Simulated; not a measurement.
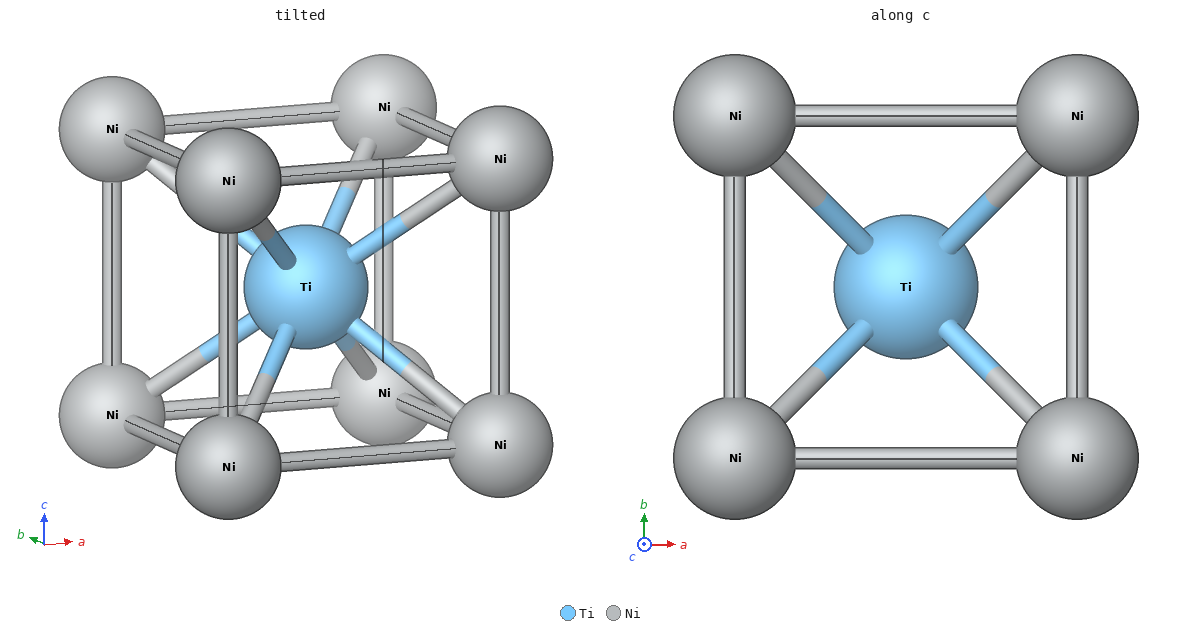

Ball-and-stick model, viewed slightly off an axis and along the c axis. The unit cell is drawn as a box. Cell: a = 3.00 Å, b = 3.00 Å, c = 2.96 Å, α = 90.00°, β = 90.00°, γ = 90.00°.

Provenance: a structure listed in the Materials Project. Earlier steps of the study may have refined or changed the cell and positions. An electronic-structure calculation with the program was run on it.

**What structure is drawn here?**

The structure is one of TiNi. Strictly the space group is P4/mmm (No. 123, within 0.01 Å). It is a distorted form of a primitive cubic structure, space group Pm-3m (No. 221) within 0.25 Å: caesium chloride (CsCl, B2) type. With Z = 1, the cell contains 1 Ti, 1 Ni.

The calculation: DFT r2SCAN, scalar-relativistic, plane waves, PAW, with wavefunction cutoff 500 eV, a 16×16×12 mesh of k-points, Gaussian smearing of 0.1 eV, no spin polarisation (a spin-restricted run, not always the ground state).

**What is the band gap, if any?**

No gap: in this calculation bands cross the Fermi level.

**What net charge does each kind of atom have (Bader)?**

Ti +1.33 e; Ni -1.33 e.

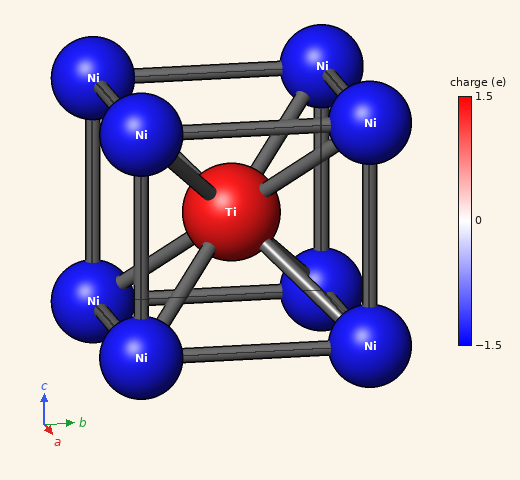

The atoms coloured by those charges. The run's cell of 2 atoms is drawn.

**Is this an equilibrium geometry for the method given?**

Yes. All forces vanish to within 0.01 eV/Å. The pressure is 0.0 GPa, close to zero.

Run time: the run behind this (2 atoms in its input, 2 SCF iterations) took 52 s of wall time on one thread (processor not recorded). The program was a development build.
